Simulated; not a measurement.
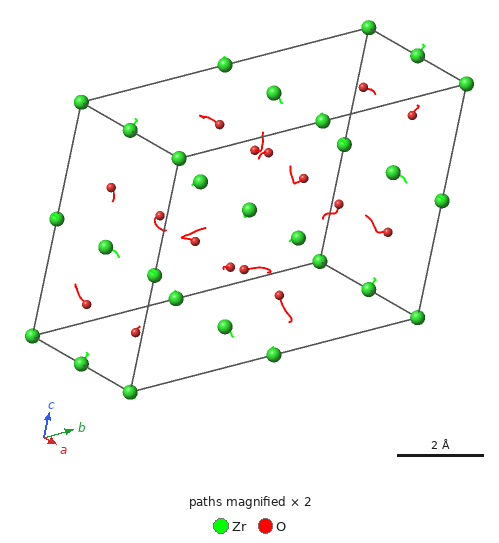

A Born-Oppenheimer molecular dynamics run of a 24-atom cell of ZrO2 (built on the measured structure type), of which 36 fs are on record. Lines trace each atom's path, in the colour of its element; spheres stand at the starting positions. The excursions are magnified 2 times. Seen slightly off an axis in the reduced simulation cell.

Method: DFT, r2SCAN, plane waves, PAW. Run with plane-wave cutoff 500 eV; k-point mesh 2 × 2 × 2; Fermi-Dirac smearing 0.146 eV; Langevin thermostat (NVT); set temperature 1700 K; time step 1.5 fs.

Input file:
```yaml
crystal:
  lattice:
    - [0.0, 5.0894272375, 5.0894272375]
    - [5.0894272375, 0.0, 5.0894272375]
    - [5.0894272375, 5.0894272375, 0.0]
  atoms:
    - { symbol: Zr, position: [0.0, 0.0, 0.0] }
    - { symbol: O, position: [0.125, 0.125, 0.125] }
    - { symbol: O, position: [0.375, 0.375, 0.375] }
    - { symbol: Zr, position: [0.0, 0.0, 0.5] }
    - { symbol: O, position: [0.125, 0.125, 0.625] }
    - { symbol: O, position: [0.375, 0.375, 0.875] }
    - { symbol: Zr, position: [0.0, 0.5, 0.0] }
    - { symbol: O, position: [0.125, 0.625, 0.125] }
    - { symbol: O, position: [0.375, 0.875, 0.375] }
    - { symbol: Zr, position: [0.0, 0.5, 0.5] }
    - { symbol: O, position: [0.125, 0.625, 0.625] }
    - { symbol: O, position: [0.375, 0.875, 0.875] }
    - { symbol: Zr, position: [0.5, 0.0, 0.0] }
    - { symbol: O, position: [0.625, 0.125, 0.125] }
    - { symbol: O, position: [0.875, 0.375, 0.375] }
    - { symbol: Zr, position: [0.5, 0.0, 0.5] }
    - { symbol: O, position: [0.625, 0.125, 0.625] }
    - { symbol: O, position: [0.875, 0.375, 0.875] }
    - { symbol: Zr, position: [0.5, 0.5, 0.0] }
    - { symbol: O, position: [0.625, 0.625, 0.125] }
    - { symbol: O, position: [0.875, 0.875, 0.375] }
    - { symbol: Zr, position: [0.5, 0.5, 0.5] }
    - { symbol: O, position: [0.625, 0.625, 0.625] }
    - { symbol: O, position: [0.875, 0.875, 0.875] }
kpoints:
  mp_grid: { grid: [2, 2, 2] }
hamiltonian:
  xc: r2scan
scf:
  occupations: { method: fermi_dirac, width: 0.146 }
md:
  ensemble: nvt_langevin
  temperature: 1700
  timestep: 1.5
  n_steps: 40
  initial_velocities: maxwell_boltzmann
  seed: 2758
```

Command:
```bash
dft run input.yaml --threads 4 --pin off --max-ram 3686MiB --backend cpu --events-out ev --progress --plain --runs-dir out
```

> What do the traces tell about the motion?

Root-mean-square distances from the starting positions over the second half, with the common drift of all atoms taken out: O 0.25 Å, Zr 0.14 Å. The run lasts only 36 fs, too short to tell vibration from diffusion. Over the second half the temperature averages 925 K (spread ±61 K). That is still far from the set 1700 K: the thermostat hasn't settled it within this run. The potential energy in the second half lies on average 123 meV per atom above the first frame. The run was cut off by its time limit after 24 steps.

The run took 7.6 min on 4 threads of Arm Neoverse N1, with other jobs on the host, peak memory 1.9 GiB.
